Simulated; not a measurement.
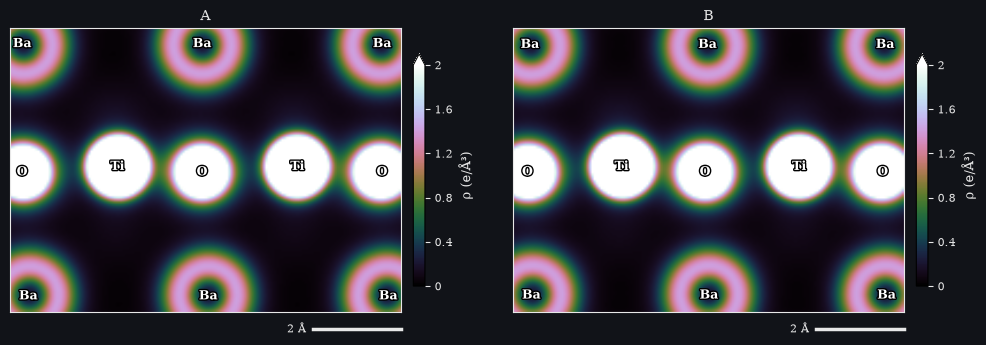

BaTiO$_{3}$. The valence pseudo-density of two cells that differ in size and shape, on the (011̄) plane of each (indices in the axes of the calculation cell), at one length scale and on one colour scale: A has 13.6 Å³ an atom and B 13.1.

These are results of DFT, PBE, PAW with the program's default frozen-core files, scalar-relativistic, not measurements.

The density is the valence pseudo-density of a PAW calculation; it isn't the true density close to the nuclei.

The larger cell:

```
CELL_PARAMETERS angstrom
2.91250 1.68153 2.31773
-2.91250 1.68153 2.31773
0.00000 -3.36306 2.31773
ATOMIC_POSITIONS crystal
Ba 0.00000 0.00000 0.00000
Ti 0.51400 0.51400 0.51400
O 0.49160 0.49160 0.98150
O 0.49160 0.98150 0.49160
O 0.98150 0.49160 0.49160
```

The smaller cell: a = 4.031 Å, b = 4.031 Å, c = 4.031 Å, α = 90.23°, β = 90.23°, γ = 90.23°.

**What changes from the larger cell to the smaller?**

From the larger cell to the smaller, Ti–O goes from 1.92 to 1.89 Å, and the density at its midpoint from 0.79 to 0.85 e/Å³; Ba–O goes from 2.82 to 2.80 Å; the pressure goes from −4.4 to 1.5 GPa; the Kohn–Sham gap goes from 2.3 eV to 2.4 eV.

Run times: of two timed runs behind this (inputs of 5 atoms), the shorter took 9 s of wall time and the longer 10 s, on 2 threads of Intel Xeon Platinum 8375C (Ice Lake). Launch command: `dft run input.yaml --threads 2 --pin off --max-ram 6144MiB --backend cpu --events-out ev --progress --plain --runs-dir out`. The hosts were shared, so the times are rough. The program was a development build.
